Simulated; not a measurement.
**AlGaAs$_{2}$: 6 runs along one coordinate**

System: AlGaAs$_{2}$ (4 atoms in the cell).
Method: Kohn-Sham DFT of a periodic cell, r2SCAN, built-in PAW, no spin polarisation.

The 6 runs differ only in the geometry, by an even scaling of the cell at fixed fractional positions. The structure derives from a Materials Project entry.

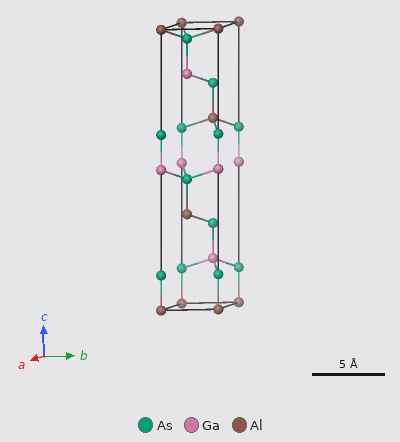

Figure 1. The structure of run 4 (ball-and-stick view of the cell 3 times as large as that of the calculation, set on its symmetry axes, seen slightly off an axis).

### Input of run 4
```yaml
crystal:
  lattice:
    - [2.0189443466, 1.165638062, 6.5892297565]
    - [-2.0189443466, 1.165638062, 6.5892297565]
    - [0.0, -2.3312761241, 6.5892297565]
  atoms:
    - { symbol: As, position: [0.37473107, 0.37473107, 0.37473107] }
    - { symbol: As, position: [0.87515576, 0.87515576, 0.87515576] }
    - { symbol: Ga, position: [0.49987105, 0.49987105, 0.49987105] }
    - { symbol: Al, position: [0.00024112, 0.00024112, 0.00024112] }
hamiltonian:
  xc: r2scan
  pseudopotentials: { kind: paw }
kpoints:
  mp_grid: { grid: [8, 8, 8] }
scf:
  occupations: { method: fermi_dirac, width: 0.05 }
output:
  forces: true
  stress: true
  eigenvalues: true
  write_density: true
  write_potential: true
  elf: true
  volumetric_format: npy
```

Command:
```bash
dft run input.yaml --threads 2 --pin off --max-ram 5632MiB --backend cpu --events-out ev --progress --plain --runs-dir out
```

Run 5 differs from it as follows:
```diff
-    - [2.0189443466, 1.165638062, 6.5892297565]
-    - [-2.0189443466, 1.165638062, 6.5892297565]
-    - [0.0, -2.3312761241, 6.5892297565]
+    - [2.0320547422, 1.1732073524, 6.6320181617]
+    - [-2.0320547422, 1.1732073524, 6.6320181617]
+    - [0.0, -2.3464147049, 6.6320181617]
```

### Results, with one run withheld

| run | volume per atom (Å³) | free energy per atom, from the lowest run given (meV) | pressure (GPa) | gap on the mesh (eV) |
| --- | --- | --- | --- | --- |
| 1 | 21.436 | 20.05 | 5.34 | 1.65 |
| 2 | 21.892 | 7.67 | 3.39 | 1.59 |
| 3 | 22.348 | 0.54 | 1.64 | 1.47 |
| 4 | 23.260 | 0.00 | −1.34 | 1.22 |
| 5 | 23.716 | ? | ? | ? |
| 6 | 24.172 | 14.73 | −3.74 | 0.98 |

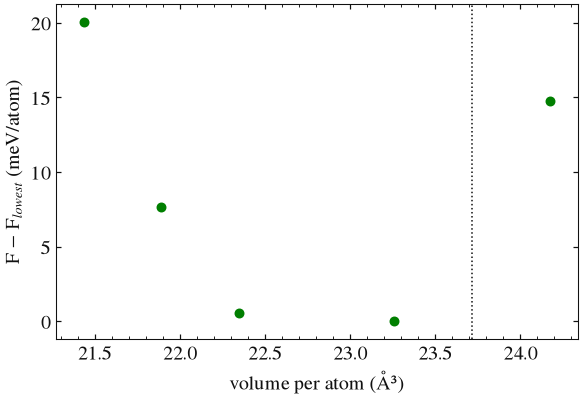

Figure 2. Free energy per atom of the runs given; the dotted line marks run 5.

Estimate the energy of run 5 from the others.

A cubic polynomial in V^(−2/3) (the Birch–Murnaghan form), fitted to the 5 runs given, misses them by at most 0.01 meV per atom. With x = V^(−2/3) − 0.12515 Å⁻², it reads F = −1.2658 + 1347 x + 7.7264e+05 x² + 1.2229e+06 x³ (meV per atom). At run 5 it gives 5.65 meV per atom, and the run itself gives 5.65. The slope of the fit gives a pressure −dF/dV of −2.61 GPa there, and the run prints −2.61 GPa. The fit has its minimum at 22.825 Å³ per atom, where V d²F/dV² gives 74.1 GPa. Cell shape and fractional positions are held, so this is the stiffness under even scaling; the relaxed bulk modulus wasn't computed. The gap on the mesh goes, without turning, from 1.65 eV in run 1 to 0.98 eV in run 6; run 5 has 1.10 eV. These are gaps of this functional on this mesh, which can miss the band edges; they aren't the measured gap.

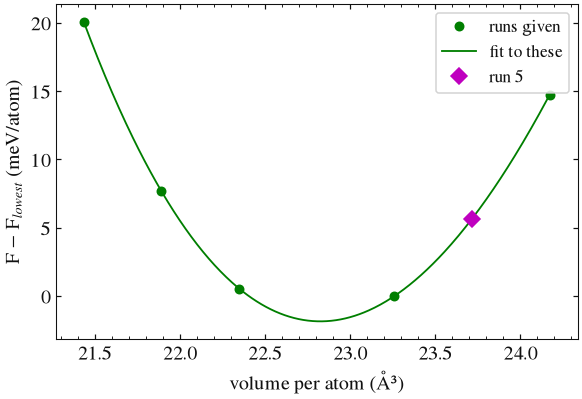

Figure 3. The fit and the withheld run.

### Output, shortened to warnings, some set-up lines, iterations and results (run 5)
```
Basis set: ecut = 500 eV, 2437 PW (Γ), FFT grids on a1−a2, a2, −a2+a3, exchange–correlation on 120×216×120 points (64 copies of the dense FFT grid, shifted against one another)
Symmetry: 6 space group operations
k-points: 65 of 512 (time reversal used)
Initial density: superposition of atomic densities (neutral atoms: chi_scale 0, normalization atom), corrected by the library's trained network
[...]
SCF iter   1: F=—  HF=-14061.934449 eV  |F-HF|=—  |Δ(HF+E_count)|=         —  Δρ=6.02e-3  dr2=2.55e-2  dr2_τ=1.13e-2  ethr=1.77e-3  ⟨swp⟩=6.3  Hψ=7972  notcnv=0
SCF iter   2: F=—  HF=-14061.958420 eV  |F-HF|=—  |Δ(HF+E_count)|=   2.40e-2  Δρ=2.01e-3  dr2=4.89e-3  dr2_τ=5.66e-5  ethr=5.55e-5  ⟨swp⟩=2.0  Hψ=4106  notcnv=0  defer=55
SCF iter   3: F=—  HF=-14061.957659 eV  |F-HF|=—  |Δ(HF+E_count)|=   7.61e-4  Δρ=1.49e-3  dr2=1.84e-3  dr2_τ=1.24e-5  ethr=1.06e-5  ⟨swp⟩=2.0  Hψ=2169  notcnv=0  defer=55
SCF iter   4: F=—  HF=-14061.957547 eV  |F-HF|=—  |Δ(HF+E_count)|=   1.12e-4  Δρ=2.57e-4  dr2=5.78e-5  dr2_τ=1.85e-6  ethr=4.00e-6  ⟨swp⟩=2.4  Hψ=2570  notcnv=0  defer=55
SCF iter   5: F=—  HF=-14061.957536 eV  |F-HF|=—  |Δ(HF+E_count)|=   1.15e-5  Δρ=1.28e-4  dr2=1.55e-5  dr2_τ=2.35e-7  ethr=1.26e-7  ⟨swp⟩=2.0  Hψ=3265  notcnv=0  defer=55
SCF iter   6: F=—  HF=-14061.957541 eV  |F-HF|=—  |Δ(HF+E_count)|=   4.85e-6  Δρ=3.74e-5  dr2=2.44e-6  dr2_τ=2.51e-8  ethr=3.38e-8  ⟨swp⟩=3.0  Hψ=3263  notcnv=0  defer=55
SCF iter   7: F=—  HF=-14061.957541 eV  |F-HF|=—  |Δ(HF+E_count)|=   6.03e-7  Δρ=1.08e-5  dr2=1.88e-7  dr2_τ=1.10e-9  ethr=5.31e-9  ⟨swp⟩=2.0  Hψ=2155  notcnv=0  defer=55
SCF iter   8: F=-14061.957541 eV  HF=-14061.957541 eV  |F-HF|=4.85e-9  |Δ(HF+E_count)|=   6.99e-8  Δρ=3.00e-6  dr2=1.37e-8  dr2_τ=1.89e-10  ethr=2.17e-10  ⟨swp⟩=12.3  …
SCF 1 converged in 8 iterations: F = -14061.957541 eV  dr2 = 1.37e-8
SCF converged after 8 iterations
Free energy (F): -14061.957541 eV
Harris-Foulkes:  -14061.957541 eV  (|F-HF|=4.85e-9)
Internal energy: -14061.957541 eV  (E = F + TS)
E sigma→0 (E₀):  -14061.957541 eV
Entropy (-TS):   -0.000000 eV (-0.000 meV/atom)
Fermi energy:    7.081262 eV
--- Per-component energies (eV) ---
  E_band       = -637.812902
  E_kinetic    = 343.020006
  E_local      = -6483.837245  (includes V_loc(G=0)·N_el)
  E_nonlocal   = -902.982500
  E_hartree    = 3320.672448
  E_xc         = -246.564290
  E_vxc        = -257.854937  (∫ρ·V_xc dr)
  E_paw        = -6173.642931  (= ΣΔE_a)
  E_vpaw       = 9.477848  (= ΣTr[D̂ρ^β])
  E_aug_tail   = -0.000054  (compensation charges beyond the density's cutoff)
  E_vtau       = 13.018730  (kinetic-family band-sum trace: ∫τ·v_τ [+ j·A + Jᵃ·Aᵃ] dr)
  E_ewald      = -3914.994982
  E_core_change = -3.627993  (= ΣΔE_core)
  E_smearing   = -0.000000  (= −TS)
  E_closure    = -0.000000  (closes the sum)
  Σ components = -14061.957541   (vs F -14061.957541, Δ=0.00e0)
--- Forces (eV/Å), atoms counted from 1 ---
  atom   1  As    -0.00000000     0.00000000    -0.00062780
  atom   2  As     0.00000000     0.00000000    -0.00486004
  atom   3  Ga    -0.00000000     0.00000000    -0.01419732
  atom   4  Al    -0.00000000    -0.00000000     0.01967223
  max |Σ_I F_I| component: 1.29e-5 eV/Å
--- Stress (GPa, compression-positive) ---
       -2.625343       0.000000       0.000000
        0.000000      -2.625343      -0.000000
        0.000000      -0.000000      -2.576019
  P = ⅓ Tr σ = -2.6089 GPa (-26.089 kbar)
```

Time and hardware: 6 timed runs behind this (r2SCAN single point; inputs of 4 atoms) took 34 to 44 s of wall time each (median 38 s), on 2 threads of AMD EPYC 7R43 (Zen 3). The hosts were shared, so the times are rough. The program was a development build.
